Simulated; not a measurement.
# A series of single points on Al

System: Al (P3m1, 4 atoms in the cell).
Method: DFT PBEsol, scalar-relativistic, plane waves, PAW, no spin polarisation.

The 5 runs differ only in the geometry, by a shift of atoms along one path in a fixed cell. The shift s is measured from run 3: Al1 moves along the Cartesian direction (0.00, 0.00, 1.00). The structure derives from a Materials Project entry.

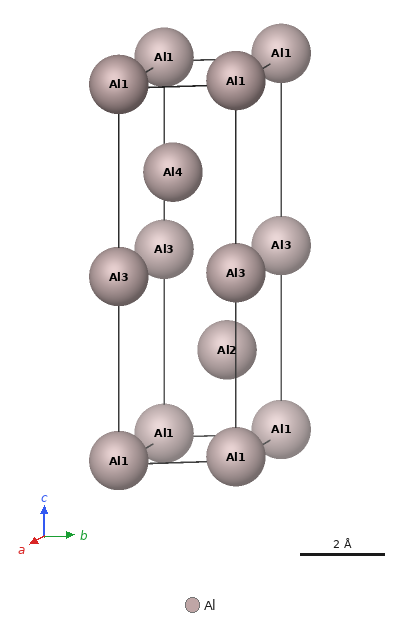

Figure 1. The structure of run 3 (spheres-only view of the cell of the calculation, seen slightly off an axis; atoms are numbered from 1 in the order of the input). An atom can appear more than once, as a periodic image.

### Input of run 3
```yaml
crystal:
  lattice:
    - [2.8362844918, 0.0, 0.0]
    - [-1.4181422459, 2.4562944222, 0.0]
    - [0.0, 0.0, 9.3221494563]
  atoms:
    - { symbol: Al, position: [0.0, 0.0, 0.0107271398] }
    - { symbol: Al, position: [0.3333333333, 0.6666666667, 0.25] }
    - { symbol: Al, position: [0.0, 0.0, 0.5] }
    - { symbol: Al, position: [0.6666666667, 0.3333333333, 0.75] }
basis:
  ecutwfc: 420
kpoints:
  mp_grid: { grid: [18, 18, 6] }
hamiltonian:
  xc: pbesol
scf:
  occupations: { method: gaussian, width: 0.15 }
output:
  forces: true
  stress: true
  eigenvalues: true
```

Command:
```bash
dft run input.yaml --threads 1 --pin off --max-ram 2560MiB --backend cpu --events-out ev --progress --plain --runs-dir out
```

Run 4 differs from it as follows:
```diff
-    - { symbol: Al, position: [0.0, 0.0, 0.0107271398] }
+    - { symbol: Al, position: [0.0, 0.0, 0.0321814193] }
```

### Results, with one run withheld

| run | shift s of Al1 (Å) | free energy per atom, from the lowest run given (meV) | pressure (GPa) | force along the path (eV/Å) |
| --- | --- | --- | --- | --- |
| 1 | −0.7000 | 273.08 | 8.14 | 4.416 |
| 2 | −0.3000 | 19.41 | 0.87 | 1.054 |
| 3 | 0.0000 | 0.00 | 0.22 | −0.509 |
| 4 | 0.2000 | ? | ? | ? |
| 5 | 0.3000 | 104.65 | 3.50 | −2.435 |

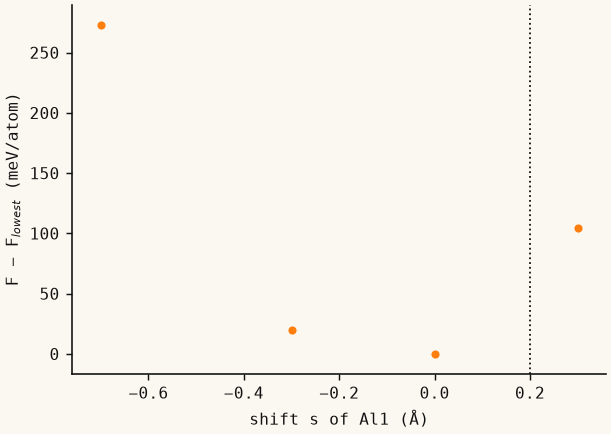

Figure 2. Free energy per atom of the runs given; the dotted line marks run 4.

What should run 4 give?

A quadratic polynomial in the coordinate, fitted to the 4 runs given, misses them by at most 4.04 meV per atom. With x = s + 0.1750, it reads F = −4.9587 − 128.03 x + 761.6 x² (meV per atom). At run 4 it gives 54.13 meV per atom, and the run itself gives 53.44. The slope of the fit gives a force −dF/ds of −1.773 eV/Å along the path (summed over the atoms that move), and the printed forces give −1.685 eV/Å. The fit has its minimum at s = −0.0909 Å.

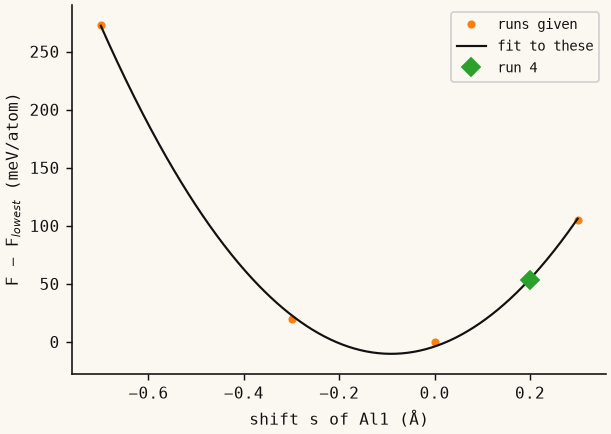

Figure 3. The fit and the withheld run.

### Output, shortened to warnings, some set-up lines, iterations and results (run 4)
```
Basis set: ecut = 420 eV, 1279 PW (Γ), exchange–correlation on 40×40×128 points (8 copies of the dense FFT grid, shifted against one another)
Symmetry: 6 space group operations
k-points: 202 of 1944 (time reversal used)
Initial density: superposition of atomic densities (neutral atoms: chi_scale 0, normalization atom), corrected by the library's trained network
[...]
SCF iter   1: F=—  HF=-2097.912357 eV  |F-HF|=—  |Δ(HF+E_count)|=         —  Δρ=1.40e-3  dr2=1.80e-3  ethr=1.77e-3  ⟨swp⟩=6.8  Hψ=16980  notcnv=0  defer=1
SCF iter   2: F=—  HF=-2097.912286 eV  |F-HF|=—  |Δ(HF+E_count)|=   7.16e-5  Δρ=8.22e-4  dr2=7.90e-4  ethr=1.50e-5  ⟨swp⟩=1.2  Hψ=3795  notcnv=0
SCF iter   3: F=—  HF=-2097.912413 eV  |F-HF|=—  |Δ(HF+E_count)|=   1.28e-4  Δρ=4.98e-4  dr2=2.67e-3  ethr=6.58e-6  ⟨swp⟩=2.0  Hψ=2557  notcnv=0  recentre
SCF iter   4: F=—  HF=-2097.912143 eV  |F-HF|=—  |Δ(HF+E_count)|=   2.70e-4  Δρ=1.04e-4  dr2=1.82e-5  ethr=6.58e-6  ⟨swp⟩=1.7  Hψ=2336  notcnv=0
SCF iter   5: F=—  HF=-2097.912081 eV  |F-HF|=—  |Δ(HF+E_count)|=   6.28e-5  Δρ=5.19e-5  dr2=4.27e-6  ethr=1.51e-7  ⟨swp⟩=2.0  Hψ=2786  notcnv=0
SCF iter   6: F=—  HF=-2097.912080 eV  |F-HF|=—  |Δ(HF+E_count)|=   2.19e-7  Δρ=1.65e-5  dr2=1.11e-6  ethr=3.56e-8  ⟨swp⟩=1.7  Hψ=2291  notcnv=0
SCF iter   7: F=—  HF=-2097.912080 eV  |F-HF|=—  |Δ(HF+E_count)|=   7.51e-9  Δρ=9.22e-6  dr2=7.29e-7  ethr=9.29e-9  ⟨swp⟩=1.7  Hψ=2315  notcnv=0
SCF iter   8: F=-2097.912080 eV  HF=-2097.912080 eV  |F-HF|=1.89e-8  |Δ(HF+E_count)|=   5.84e-8  Δρ=2.83e-6  dr2=2.29e-8  ethr=8.33e-10  ⟨swp⟩=3.4  Hψ=7624  notcnv=0
SCF 1 converged in 8 iterations: F = -2097.912080 eV  dr2 = 2.29e-8
SCF converged after 8 iterations
Free energy (F): -2097.912080 eV
Harris-Foulkes:  -2097.912080 eV  (|F-HF|=1.89e-8)
Internal energy: -2097.895274 eV  (E = F + TS)
E sigma→0 (E₀):  -2097.903677 eV
Entropy (-TS):   -0.016807 eV (-4.202 meV/atom)
Fermi energy:    8.029319 eV
--- Per-component energies (eV) ---
  E_band       = 42.598271
  E_kinetic    = 92.978614
  E_local      = 33.916870  (includes V_loc(G=0)·N_el)
  E_nonlocal   = 42.068408
  E_hartree    = 2.881618
  E_xc         = -158.258762
  E_vxc        = -117.430761  (∫ρ·V_xc dr)
  E_paw        = -1819.099294  (= ΣΔE_a)
  E_vpaw       = -14.697890  (= ΣTr[D̂ρ^β])
  E_aug_tail   = -0.000010  (compensation charges beyond the density's cutoff)
  E_ewald      = -292.459273
  E_core_change = 0.076556  (= ΣΔE_core)
  E_smearing   = -0.016807  (= −TS)
  E_closure    = 0.000000  (closes the sum)
  Σ components = -2097.912080   (vs F -2097.912080, Δ=0.00e0)
--- Forces (eV/Å), atoms counted from 1 ---
  atom   1  Al     0.00000000    -0.00000000    -1.68522172
  atom   2  Al     0.00000000     0.00000000     1.22953714
  atom   3  Al     0.00000000    -0.00000000    -0.00631289
  atom   4  Al     0.00000000    -0.00000000     0.46201455
  max |Σ_I F_I| component: 1.71e-5 eV/Å
--- Stress (GPa, compression-positive) ---
        1.300954      -0.000000       0.000000
       -0.000000       1.300954       0.000000
        0.000000       0.000000       3.256992
  P = ⅓ Tr σ = 1.9530 GPa (19.530 kbar)
```

Time and hardware: 5 timed runs behind this (PBEsol single point; inputs of 4 atoms) took 24 to 38 s of wall time each (median 27 s), on one thread of Intel Xeon at 2.5 GHz (Skylake/Cascade Lake). The hosts were shared, so the times are rough. The program was a development build.
